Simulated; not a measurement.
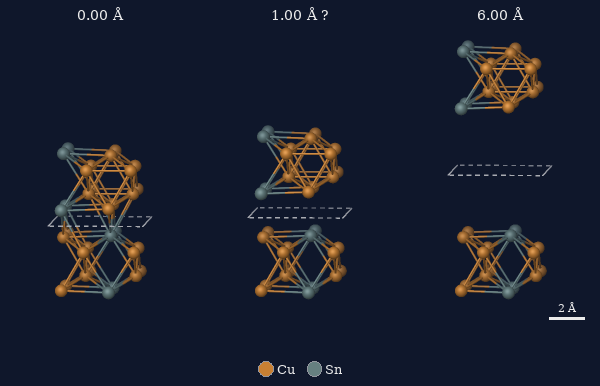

A scan of solid Cu$_{3}$Sn (P6_3/mmc): the crystal is pulled apart rigidly along the normal of the (1 0 0) plane of the conventional cell, at a cut between a plane of Cu/Sn below and one of Cu/Sn above, 1.60 Å apart. One cut stands in each cell, which starts 9.6 Å high; nothing is relaxed, and the dashed outline marks the cut. The picture is a ball-and-stick view of the layers on both sides of the cut, seen from the side, nearly along the cut plane.

Computed with DFT PBE, scalar-relativistic, plane waves, PAW. Set-up: plane-wave cutoff 420 eV; k-point mesh 7 × 9 × 4; occupations gaussian; smearing width 0.15 eV; no spin polarisation. Energies (free energies at the smearing named) are counted from the relaxed crystal.

| opening (Å) | ΔE per area (J/m²) |
| --- | --- |
| 0.00 | 0.000 |
| 0.50 | 0.388 |
| 1.00 | ? |
| 2.00 | 1.506 |
| 3.00 | 1.642 |
| 6.00 | 1.676 |

**Fill in the missing row.**

A straight line between the two neighbours gives 0.761 J/m². A cubic through the four nearest rows (0.00, 0.50, 2.00, 3.00) gives, with Lagrange weights, (−0.3333)(0.000) + (1.0667)(0.388) + (0.3333)(1.506) + (−0.0667)(1.642) = 0.806 J/m². The calculation gives 0.951 J/m², so the cubic is 0.145 J/m² too low and the straight line 0.190 J/m² too low, as the curve bends downwards here.

The whole profile:

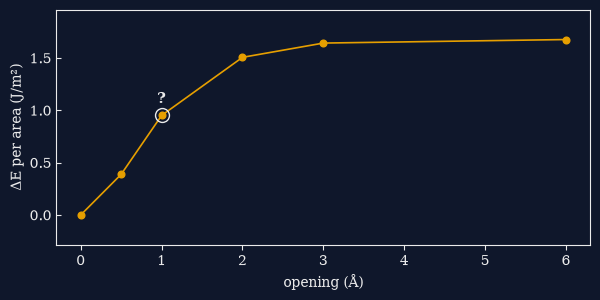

Cost: 6 of the runs behind this (PBE single point; inputs of 16 atoms) needed 73 s to 2.4 min of wall time each (median 1.7 min), on 2 threads of Arm Neoverse V2. Launch command: `dft run input.yaml --threads 2 --pin off --max-ram 5120MiB --backend cpu --events-out ev --progress --plain --runs-dir out`. The hosts were shared with other jobs. The program was a development build.
